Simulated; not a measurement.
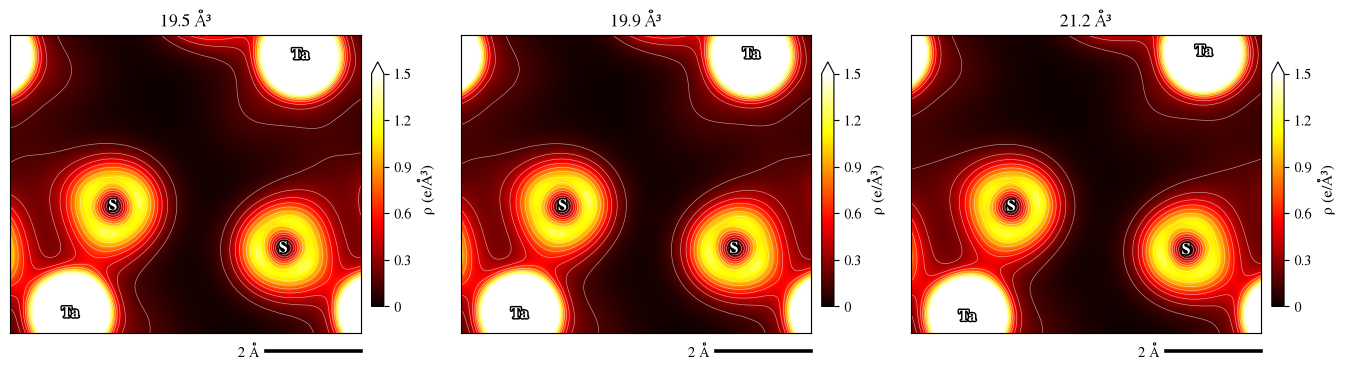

TaS₂. The valence charge density (pseudo) of cells scaled evenly to different volumes (given per atom above each panel), on the (101̄) plane of each (indices in the axes of the cell below), at one length scale and on one colour scale.

A structure from a database of computed crystals, not necessarily the ambient phase.

The calculation used an electronic-structure code, Kohn-Sham DFT of a periodic cell, PBEsol, built-in PAW.

Core electrons are frozen (PAW), and the valence fields are smoothed inside the atomic spheres.

The largest cell:

```cif
data_structure
_symmetry_space_group_name_H-M 'P 1'
_symmetry_Int_Tables_number 1
_cell_length_a 3.3815
_cell_length_b 6.7023
_cell_length_c 3.3815
_cell_angle_alpha 104.612
_cell_angle_beta 60.000
_cell_angle_gamma 104.612
_cell_volume 63.49
loop_
_atom_site_label
_atom_site_type_symbol
_atom_site_fract_x
_atom_site_fract_y
_atom_site_fract_z
_atom_site_occupancy
Ta1 Ta 0.16675 0.50025 0.16675 1
S1 S 0.41845 0.25534 0.41845 1
S2 S 0.58181 0.74542 0.58181 1
```

| volume (Å³/atom) | Ta–S contact in the plane (Å) | ρ at its midpoint (e/Å³) | pressure (GPa) | 
| --- | --- | --- | --- |
| 19.54 | 2.441 | 0.571 | 2.6 | 
| 19.94 | 2.457 | 0.555 | −0.2 | 
| 20.76 | 2.490 | ? | ? | 
| 21.16 | 2.507 | 0.514 | −7.1 | 

What values belong in the row with question marks?

Answer. Over the known rows ln ρ falls by 1.58 per Å of Ta–S distance (a least-squares line), which gives 0.528 e/Å³ at 2.490 Å; the calculation gives 0.527 e/Å³. For the pressure, a straight line in volume between the neighbouring rows gives −4.8 GPa; the calculation gives −5.0.

Run times: 4 timed runs behind this (PBEsol single point; inputs of 3 atoms) took 6 to 6.7 s of wall time each, on 2 threads of Intel Xeon at 2.7 GHz. Launch command: `dft run input.yaml --threads 2 --pin off --max-ram 5632MiB --backend cpu --events-out ev --progress --plain --runs-dir out`. The hosts were shared with other jobs. The program was a development build.
